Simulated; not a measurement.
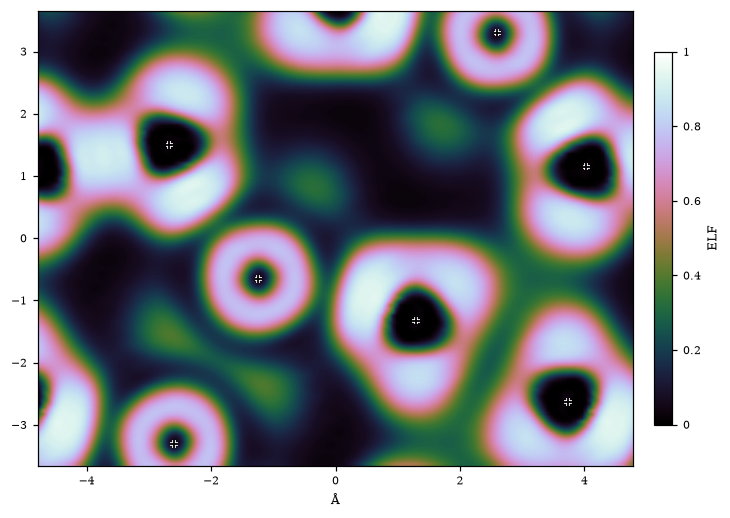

The ELF on a plane through atoms (crosses mark nuclei in the plane).

The calculation used an electronic-structure code, DFT r2SCAN, scalar-relativistic, plane waves, PAW.

Candidates:
A. BaPbO$_{3}$, a = 5.91 Å, b = 8.35 Å, c = 6.01 Å, α = 90.00°, β = 90.00°, γ = 90.00°. Space group Imma; changed on purpose from its base cell (volume × 0.94, shape and atoms relaxed); computed pressure about 9 GPa in this cell.
B. NbP$_{2}$, a = 8.87 Å, b = 3.29 Å, c = 7.56 Å, α = 90.00°, β = 119.06°, γ = 90.00°. Space group C2/m; a structure from a database of computed crystals, not necessarily the ambient phase.

Q: Which system is this?

A: Candidate B: NbP$_{2}$ on the (010) plane of the conventional cell, which holds Nb and P. Nb–P (2.58 Å): the ELF peaks at about 0.95 in the valence shell of P, 0.7 Å from its nucleus, and is about 0.55 at the midpoint. Nb–Nb (2.98 Å): the ELF is about 0.25 at the midpoint (no shared electron pair shows on this line).

Wall-clock times: r2SCAN single point (6 atoms), 55 s on 2 threads of Arm Neoverse V1; r2SCAN fixed-volume relaxation (10 atoms), 3 min on 2 threads of Arm Neoverse V2. This isn't a like-for-like benchmark. The hosts were shared, so the times are rough. The program was a development build.
